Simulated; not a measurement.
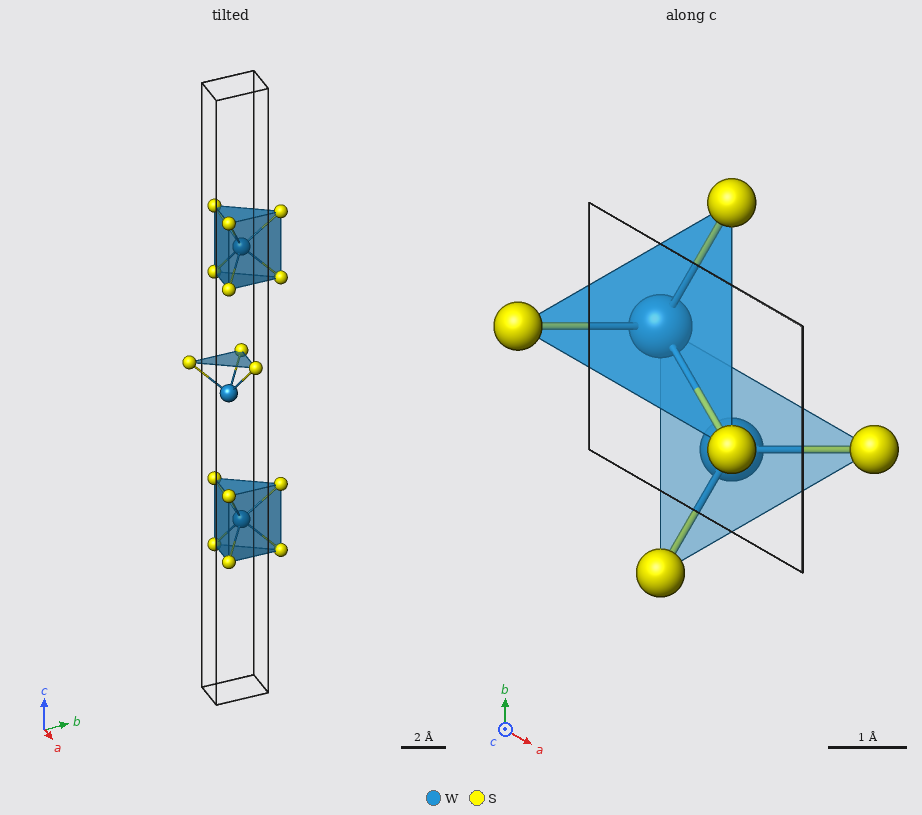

A polyhedral rendering, viewed slightly off an axis and along the c axis. The simulation cell is outlined; an atom on or near a face, edge or corner is repeated at each equivalent position. Some neighbours outside the box are added.

In words:

- The formula is W3S5.
- One cell contains 3 W, 5 S, 8 atoms in all.
- The coordination shell of S holds three W in a trigonal pyramidal arrangement at about 2.4 Å. W takes three kinds of site: 1c with three S in a trigonal pyramidal arrangement at about 2.4 Å; 1b with six S in a trigonal prismatic arrangement at about 2.4 Å; 1b with six S in a trigonal prismatic arrangement at about 2.4 Å. Some metal-metal contacts may not be counted.
- The contacts within bonding distance build WS and WS2 layers parallel to (001).

Starting structure: a structure listed in the Materials Project. Earlier steps of the study, as a rule a relaxation of our own, may have changed the cell and positions, so they can lie some per cent off the listed ones. A calculation with the program used it as input.

Time and hardware: the PBE single point behind this (8 atoms in its input) needed 19 s (wall time) on 2 threads of Intel Xeon at 2.5 GHz (Skylake/Cascade Lake), with a peak memory of 0.55 GiB. The host was shared with other jobs. The program was a development build.
